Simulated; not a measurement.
```
Al N
1.0
     3.31212    0.00000    0.00000
    -1.65606    2.86838    0.00000
     0.00000    0.00000    4.18756
Al N
2 2
Direct
  0.33333 0.66667 0.75000
  0.66667 0.33333 0.25000
  0.33333 0.66667 0.25000
  0.66667 0.33333 0.75000
```

Space group P6₃/mmc; a structure from a database of computed crystals, not necessarily the ambient phase.

Computed with an electronic-structure code, DFT PBE, scalar-relativistic, plane waves, PAW.

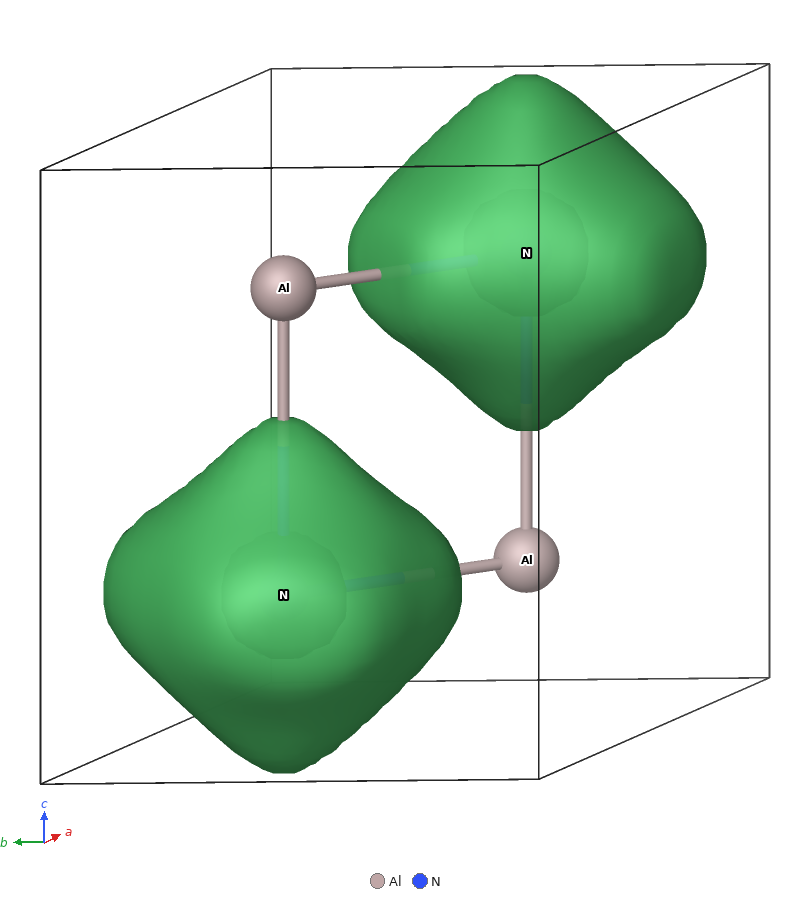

AlN. Isosurface of the ELF at 0.65 (green), seen at an oblique angle. Core shells and regions of very low density are left out. Sticks mark near contacts.

Core electrons are frozen (PAW), and the valence fields are smoothed inside the atomic spheres.

### Identify the bonds, lone pairs and shells in this picture.

At this value the surface marks out two regions on N in which the atom's valence shell and bonds are merged, counted in one cell of 4 atoms. Any copies at cell faces, edges or corners count once.

Values along the shortest contacts:
Al–N (1.91 Å): the ELF peaks at about 0.90 in the valence shell of N, 0.8 Å from its nucleus, and is about 0.85 at the midpoint. Al–N (2.09 Å): the ELF peaks at about 0.85 in the valence shell of N, 0.8 Å from its nucleus, and is about 0.75 at the midpoint.

Time and hardware: the PBE single point behind this (4 atoms in its input) took 2 s of wall time on one thread of Arm Neoverse V1. Launch command: `dft run input.yaml --threads 1 --pin off --max-ram 2560MiB --backend cpu --events-out ev --progress --plain --runs-dir out`. The host was shared, and the program was a development build.
